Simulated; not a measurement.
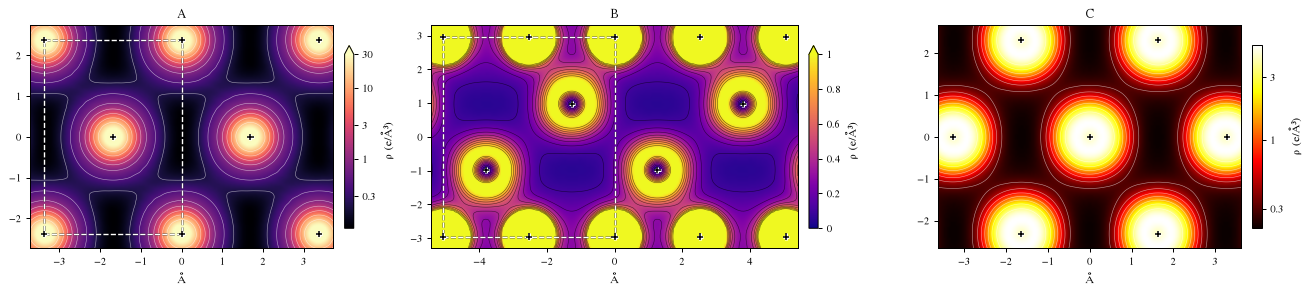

The valence pseudo-density of 3 systems, each on a plane through atoms (crosses mark nuclei in the plane).

Computed with an electronic-structure code, DFT PBEsol, scalar-relativistic, plane waves, PAW.

System 1: NiS, the (110) plane of the conventional cell. Space group P6₃/mmc; computed without spin polarisation.

```xyz
4
Lattice="3.4054 0.0000 0.0000 -1.7027 2.9492 0.0000 0.0000 0.0000 5.0736" Properties=species:S:1:pos:R:3 pbc="T T T"
Ni    0.0000    0.0000    0.0000
Ni    0.0000    0.0000    2.5368
S     0.0000    1.9661    1.2684
S     1.7027    0.9831    3.8052
```

System 2: Nb, the (101) plane of the conventional cell. Space group Im-3m; computed without spin polarisation.

```xyz
2
Lattice="3.2724 0.0000 0.0000 0.0000 3.2724 0.0000 0.0000 0.0000 3.2724" Properties=species:S:1:pos:R:3 pbc="T T T"
Nb    0.0000    0.0000    0.0000
Nb    1.6362    1.6362    1.6362
```

System 3: Se, the (011̄) plane of the conventional cell. Space group Im-3m; a structure from a database of computed crystals, not necessarily the ambient phase.

Which map belongs to which system?

Answer. Panel A is system 3, Se: the plane holds Se. Se–Se (2.92 Å): the density is about 0.25 e/Å³ at the midpoint. Panel B is system 1, NiS: the plane holds Ni and S. Ni–S (2.34 Å): ρ is about 0.5 e/Å³ halfway. Panel C is system 2, Nb: the plane holds Nb. Nb–Nb (2.83 Å): ρ is about 0.3 e/Å³ halfway.

Wall times: PBEsol single point, 31 s; PBEsol cell relaxation (2 runs), 19 to 68 s each. They ran on one thread of AMD EPYC (Zen 3). Launch command: `dft run input.yaml --threads 1 --pin off --max-ram 2560MiB --backend cpu --events-out ev --progress --plain --runs-dir out`. This isn't a like-for-like benchmark. The hosts were shared, and the program was a development build.
